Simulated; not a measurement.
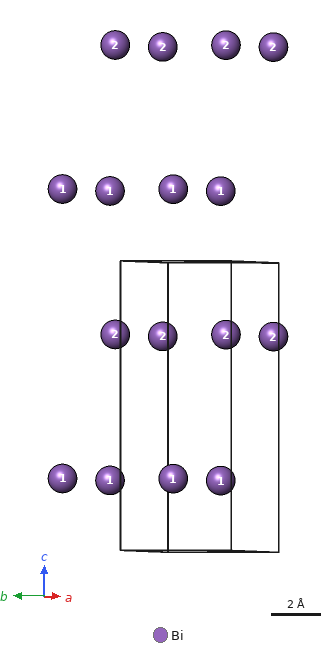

Reference structure: a symmetric starting cell of Bi. The picture is a ball-and-stick view of the cell of the calculation, repeated 2 × 2 × 2 with one cell outlined, seen from a free direction.

All numbers below come from DFT PBEsol, scalar-relativistic, plane waves, PAW. Set-up: plane-wave cutoff 420 eV; k-point mesh 9 × 9 × 4; occupations gaussian; smearing width 0.1 eV; no spin polarisation.

Now this is done to it. The cell is strained by +0.8 % along c and −2.2 % across it (volume −3.6 %), the atoms keeping their fractional coordinates. No relaxation follows. The starting cell wasn't computed here and needn't be at equilibrium, so the pressure needn't be due to the change alone.

### What does the calculation give for the changed structure?

The pressure is −3.8 GPa (not all of it need come from the change, since the unchanged cell can be under pressure at this level too). The principal stresses (compression positive) are −0.3 GPa along c and −5.5 GPa across it. All forces vanish by symmetry. The space group stays P6_3/mmc (No. 194).

The changed structure in the same view:

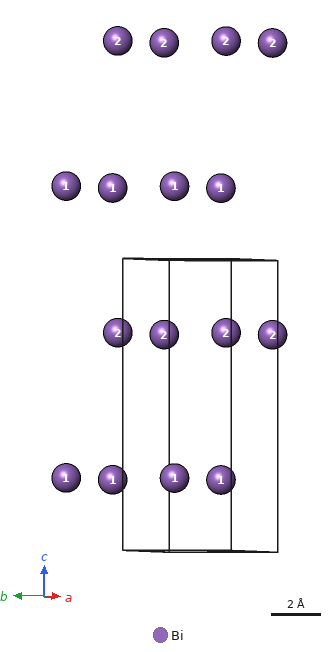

Timing: the PBEsol single point behind this (2 atoms in its input) took 8.2 s of wall time on one thread (processor not recorded). The program was a development build.
